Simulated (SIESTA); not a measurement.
# Energy of Rb along an even scaling of the cell

System: Rb (1 atom in the cell).
Method: Kohn-Sham DFT of a periodic cell, PBEsol, PseudoDojo 0.4 standard, converted to PSML, no spin polarisation (SIESTA 5.4.2).

The 7 runs differ only in the geometry, by an even scaling of the cell at fixed fractional positions. The structure derives from an entry of the Crystallography Open Database.

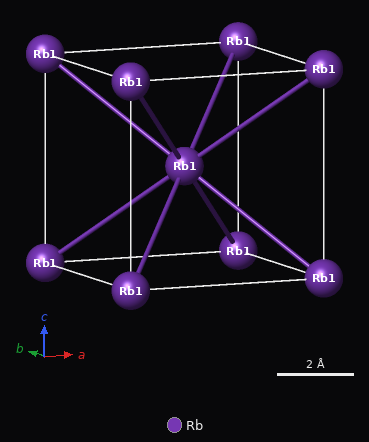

Figure 1. The structure of run 4 (ball-and-stick view of the cell 2 times as large as that of the calculation, set on its symmetry axes, seen slightly off an axis; atoms are numbered from 1 in the order of the input). An atom can appear more than once, as a periodic image.

**Input of run 4**
```
SystemName                      Rb
SystemLabel                     Rb
NumberOfSpecies                 1
NumberOfAtoms                   1
%block ChemicalSpeciesLabel
  1  37 Rb
%endblock ChemicalSpeciesLabel

LatticeConstant                 1.0 Ang
%block LatticeVectors
    -2.8025000000     2.8025000000     2.8025000000
     2.8025000000    -2.8025000000     2.8025000000
     2.8025000000     2.8025000000    -2.8025000000
%endblock LatticeVectors
AtomicCoordinatesFormat         Fractional
%block AtomicCoordinatesAndAtomicSpecies
     0.0000000000     0.0000000000     0.0000000000  1  Rb
%endblock AtomicCoordinatesAndAtomicSpecies

%block kgrid.MonkhorstPack
    7   0   0  0.0
    0   7   0  0.0
    0   0   7  0.0
%endblock kgrid.MonkhorstPack
XC.Functional                   GGA
XC.Authors                      PBEsol
PAO.BasisSize                   DZP
PAO.EnergyShift                 0.003 Ry
Mesh.Cutoff                     500 Ry
OccupationFunction              FD
ElectronicTemperature           0.05 eV
MaxSCFIterations                120
SCF.MustConverge                false
SCF.Mixer.Method                Pulay
SCF.Mixer.Weight                0.25
SCF.Mixer.History               8
SCF.DM.Tolerance                5.0e-05
SCF.H.Tolerance                 1.0e-03 eV
WriteForces                     true
Charge.Mulliken                 end
%block PAO.Basis
  Rb 5
  n=4 0 2
    4.197 0.000
  n=5 0 2
    9.500 0.000
  n=4 1 2
    5.129 0.000
  n=5 1 1
    9.500
  n=4 2 1
    7.000
%endblock PAO.Basis
```

Command:
```bash
siesta < Rb.fdf > Rb.out 2>&1
```

Lattice vectors (Å) and fractional positions of run 4:
```
  -2.802500    2.802500    2.802500
   2.802500   -2.802500    2.802500
   2.802500    2.802500   -2.802500
Rb  0.000000  0.000000  0.000000
```

Run 6 differs from it as follows:
```diff
-    -2.8025000000     2.8025000000     2.8025000000
-     2.8025000000    -2.8025000000     2.8025000000
-     2.8025000000     2.8025000000    -2.8025000000
+    -2.8393792292     2.8393792292     2.8393792292
+     2.8393792292    -2.8393792292     2.8393792292
+     2.8393792292     2.8393792292    -2.8393792292
```

**Results, with one run withheld**

| run | volume per atom (Å³) | free energy per atom, from the lowest run given (meV) | pressure (GPa) |
| --- | --- | --- | --- |
| 1 | 82.761 | 0.08 | 0.05 |
| 2 | 84.522 | 0.00 | −0.03 |
| 3 | 86.283 | 0.76 | −0.10 |
| 4 | 88.043 | 2.26 | −0.17 |
| 5 | 89.804 | 4.43 | −0.23 |
| 6 | 91.565 | ? | ? |
| 7 | 93.326 | 10.60 | −0.33 |

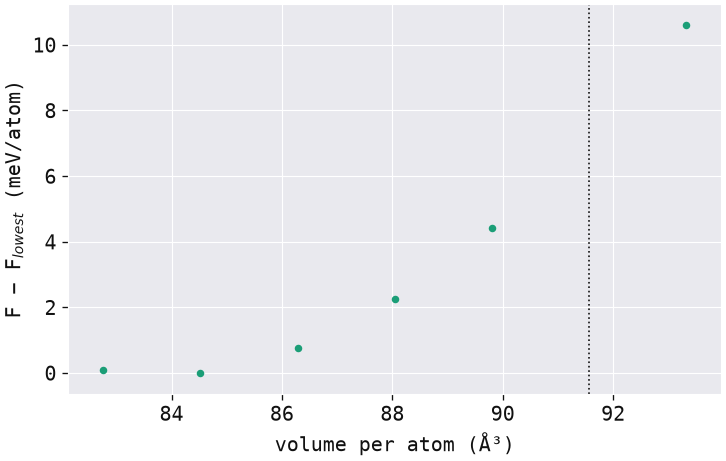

Figure 2. Free energy per atom of the runs given; the dotted line marks run 6.

What should run 6 give?

A cubic polynomial in V^(−2/3) (the Birch–Murnaghan form), fitted to the 6 runs given, misses them by at most 0.01 meV per atom. With x = V^(−2/3) − 0.05080 Å⁻², it reads F = 1.5698 − 2303 x + 8.1457e+05 x² − 3.6941e+06 x³ (meV per atom). At run 6 it gives 7.24 meV per atom, and the run itself gives 7.24. The slope of the fit gives a pressure −dF/dV of −0.28 GPa there, and the run prints −0.28 GPa. The fit has its minimum at 83.782 Å³ per atom, where V d²F/dV² gives 3.7 GPa: the bulk modulus at this level, since symmetry fixes the shape and the positions.

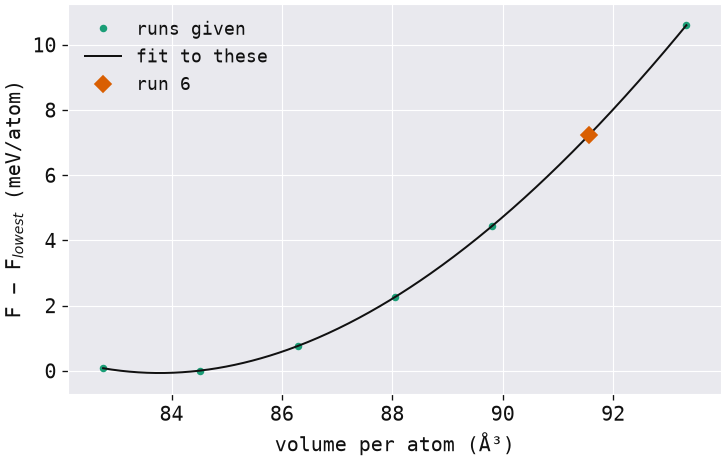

Figure 3. The fit and the withheld run.

**Some lines of the output (run 6)**
```
[...]
outcell: Cell volume (Ang**3)        :     91.5651
stepf: Fermi-Dirac step function
siesta: Etot    =      -735.708512
siesta: FreeEng =      -735.716324
        iscf     Eharris(eV)        E_KS(eV)     FreeEng(eV)     dDmax    Ef(eV) dHmax(eV)
siesta: E_KS(eV) =             -735.7335
siesta: E_KS - E_eggbox =      -735.7335
siesta: Etot    =      -735.733536
siesta: FreeEng =      -735.741362
siesta:         Fermi =      -2.488795
siesta: Cell volume =         91.565146 Ang**3
    Orbital volume contribution        =           2.131537 eV
```

Notes: Points of doubt noted for this run: mulliken charges mean little with such far-reaching orbitals. With a small basis of atomic orbitals these values can differ much from converged plane-wave results.

Time and hardware: 7 timed runs behind this (PBEsol single point) took 9.7 to 14 s of wall time each (median 11 s), on one thread of AMD EPYC 7R43 (Zen 3). The hosts were shared with other jobs, which can slow a run.
